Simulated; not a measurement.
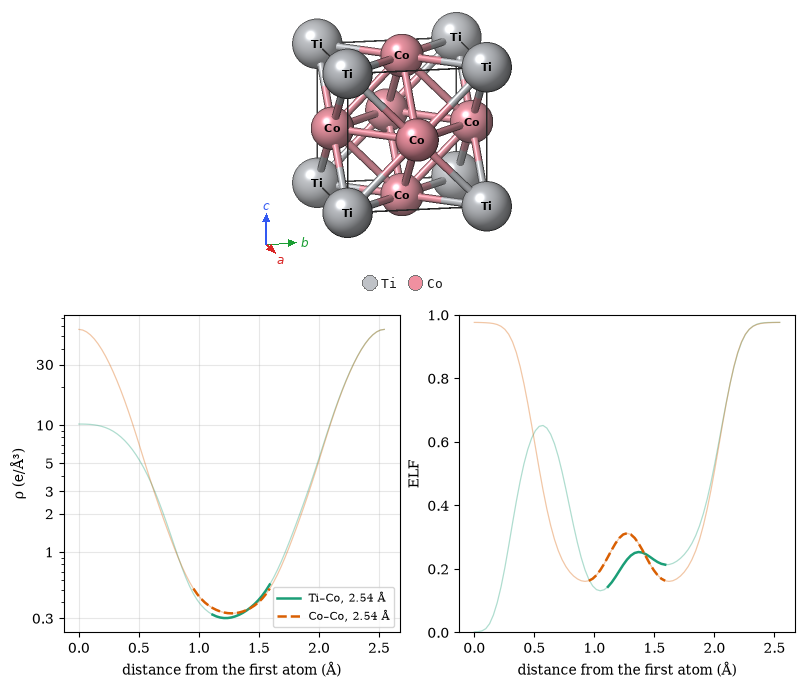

Figure 1: TiCo$_{3}$. Valence charge density (pseudo) and ELF along straight lines between neighbouring atoms. Thin, pale parts lie inside the atomic spheres. The structure is drawn too.

Space group Pm-3m; changed on purpose from its base cell (volume × 1.06); computed pressure about −8 GPa in this cell; spin-polarised.

These are results of DFT PBEsol, scalar-relativistic, plane waves, PAW, not measurements.

In a PAW calculation such maps are meaningful between the atoms, not at the nuclei.

Input

```
crystal:
  lattice:
    - [3.5974488313, 0.0, 0.0]
    - [0.0, 3.5974488313, 0.0]
    - [0.0, 0.0, 3.5974488313]
  atoms:
    - { symbol: Ti, position: [0.0, 0.0, 0.0] }
    - { symbol: Co, position: [0.0, 0.5, 0.5], spin: 0.3 }
    - { symbol: Co, position: [0.5, 0.0, 0.5], spin: 0.3 }
    - { symbol: Co, position: [0.5, 0.5, 0.0], spin: 0.3 }
basis:
  ecutwfc: 420
kpoints:
  mp_grid: { grid: [12, 12, 12] }
hamiltonian:
  xc: pbesol
scf:
  occupations: { method: gaussian, width: 0.1 }
output:
  forces: true
  stress: true
  eigenvalues: true
  populations: true
  write_density: true
  write_potential: true
  elf: true
  volumetric_format: npy
magnetization:
  spin_polarized: true
```

Run with:

```sh
dft run input.yaml --threads 1 --pin off --max-ram 2560MiB --backend cpu --events-out ev --progress --plain --runs-dir out
```

Below, planes, directions and counts refer to the conventional cell (a = 3.60 Å, b = 3.60 Å, c = 3.60 Å, α = 90.00°, β = 90.00°, γ = 90.00°).

What can be read from the curves?

Ti–Co (2.54 Å): ρ at the midpoint is about 0.31 e/Å³; the ELF is about 0.25 at the midpoint (no shared electron pair shows on this line).
Co–Co (2.54 Å): ρ at the midpoint is about 0.33 e/Å³; the ELF is about 0.30 at the midpoint.

Timing: a run of the PBEsol single point behind this (4 atoms in its input) took 41 s (wall time) on one thread of Intel Xeon Platinum 8375C (Ice Lake), with a peak memory of 0.63 GiB. The host was shared, so the time is rough. The program was a development build.
